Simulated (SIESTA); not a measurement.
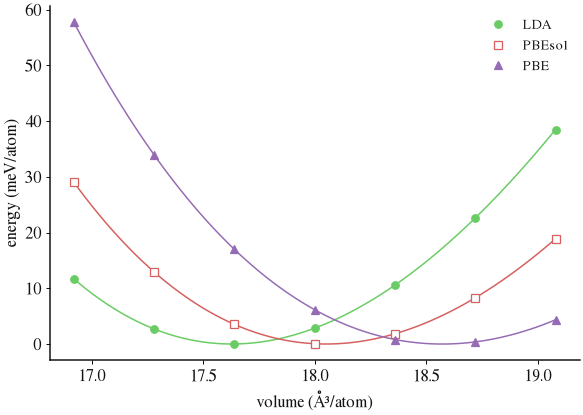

The plot gives the computed energy against volume, with one curve for each functional, for Al₂Au (space group Fm-3m).

How it was computed, with SIESTA 5.4.2: DFT in numerical atomic orbitals with pseudopotentials, no spin polarisation; energies at scaled volumes of the given cell, shape and fractions fixed, counted from the fit's minimum, third-order Birch-Murnaghan fit. All runs: no spin polarisation.

- k mesh: 8×8×8
- occupations: Fermi–Dirac
- smearing width: 0.05 eV
- potentials: PseudoDojo 0.4 standard, converted to PSML, two zetas on semicore shells

Order the curves by fitted equilibrium volume, smallest first.

Answer. LDA 17.628, PBEsol 18.051, PBE 18.572 Å³/atom.

Order the curves by fitted bulk modulus, smallest first.

Answer. PBE 105.6, PBEsol 115.3, LDA 121.1 GPa.

Keep in mind: mulliken charges mean little with such far-reaching orbitals; short basis over semicore shells; spin-orbit coupling left out, heavy elements.

Cost: 24 timed runs behind this (inputs of 3 atoms) took 1.7 to 14 min of wall time each (median 1.9 min), on one thread of Arm Neoverse V2 or Intel Xeon Platinum 8488C (Sapphire Rapids). The hosts were shared with other jobs.
